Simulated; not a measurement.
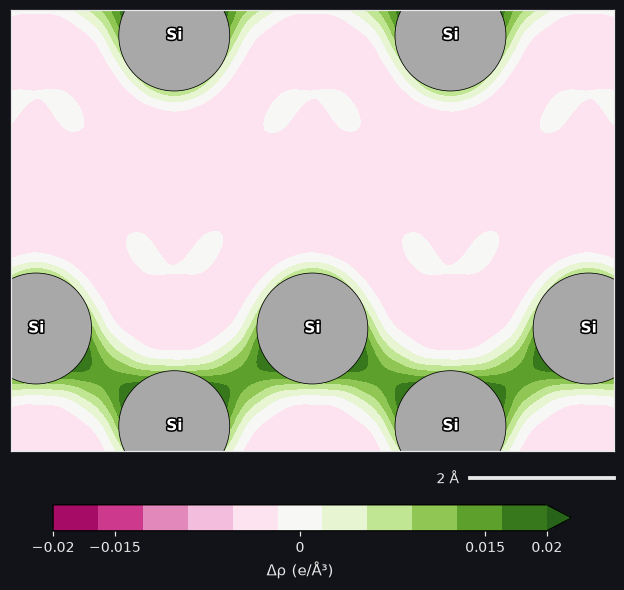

Si. Difference of the valence pseudo-densities of two functionals at the same geometry, on the (101̄) plane of the calculation cell: BLYP less REVPBE.

Both computed with an electronic-structure code (plane waves, PAW), on the same k-point mesh. Grey discs cover the atomic cores.

```
Si
1.0
     0.00000    2.72185    2.72185
     2.72185    0.00000    2.72185
     2.72185    2.72185    0.00000
Si
2
Cartesian
  2.7219 2.7219 2.7219
  4.0828 4.0828 4.0828
```

**Where does the change of functional move the electrons?**

Against REVPBE, BLYP gives more density around Si (+0.004 e/Å³ on average at 0.9 Å from the nucleus), less density in the space between the atoms (−0.003 e/Å³ on average) and a change of +0.014 e/Å³ at the midpoint of Si–Si.

Timing: of two timed runs behind this (inputs of 2 atoms), the shorter needed 0.7 s of wall time and the longer 0.72 s, on 2 threads of Arm Neoverse V1. The hosts were shared, so the times are rough. The program was a development build.
